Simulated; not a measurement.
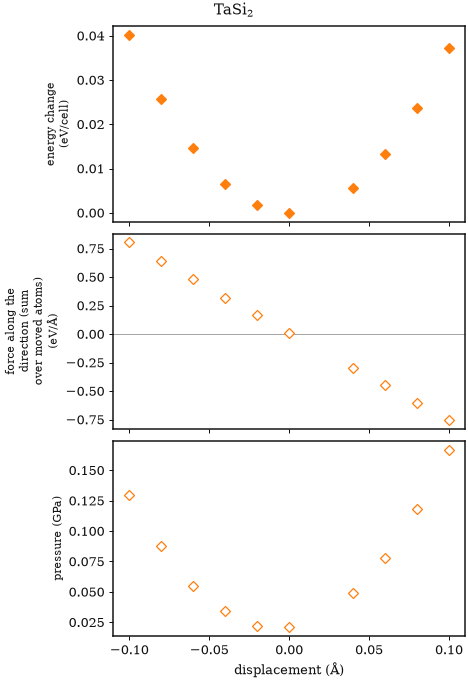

The figure shows the energy change, force along the direction (sum over moved atoms) and pressure against displacement for TaSi₂, space group P6_222 (No. 180).

The given structure:
```
CELL_PARAMETERS angstrom
4.80510 0.00000 0.00000
-2.40255 4.16134 0.00000
0.00000 0.00000 6.59887
ATOMIC_POSITIONS crystal
Ta 0.50000 0.00000 0.50000
Ta 0.50000 0.50000 0.83333
Ta 0.00000 0.50000 0.16667
Si 0.15892 0.31784 0.50000
Si 0.84108 0.15892 0.83333
Si 0.68216 0.84108 0.16667
Si 0.84108 0.68216 0.50000
Si 0.15892 0.84108 0.83333
Si 0.31784 0.15892 0.16667
```

Method: one atom of a crystal moved along a line, all else fixed, by plane-wave density functional theory with PAW datasets, free energies less that of the undisturbed cell, pressure positive in compression; scalar-relativistic. Level: PBE, no spin polarisation.

wave cutoff 420 eV; k mesh 9×9×6; occupations Gaussian; smearing width 0.15 eV; k shift (0, 0, 0) (mesh steps); start relaxed; moved atom 4; direction (0, 1, 0) (Cartesian unit vector).

### Is the given structure stable along this path?

Yes: the energy rises on both sides of the starting structure, which is therefore a minimum along this path.

### What does the force along the direction (sum over moved atoms) do across the range?

It falls from 0.80 eV/Å at displacement −0.10 Å to −0.75 eV/Å at 0.10 Å, and changes sign near 0.00 Å.

Timing: 10 of the runs behind this (PBE single point; inputs of 9 atoms) took 17 to 39 s of wall time each (median 21 s), on 2 threads of Intel Xeon at 2.5 GHz (Skylake/Cascade Lake), where recorded. Launch command of the longest: `dft run input.yaml --threads 2 --pin off --max-ram 5120MiB --backend cpu --events-out ev --progress --plain --runs-dir out`. Some hosts were shared, and the program was a development build.
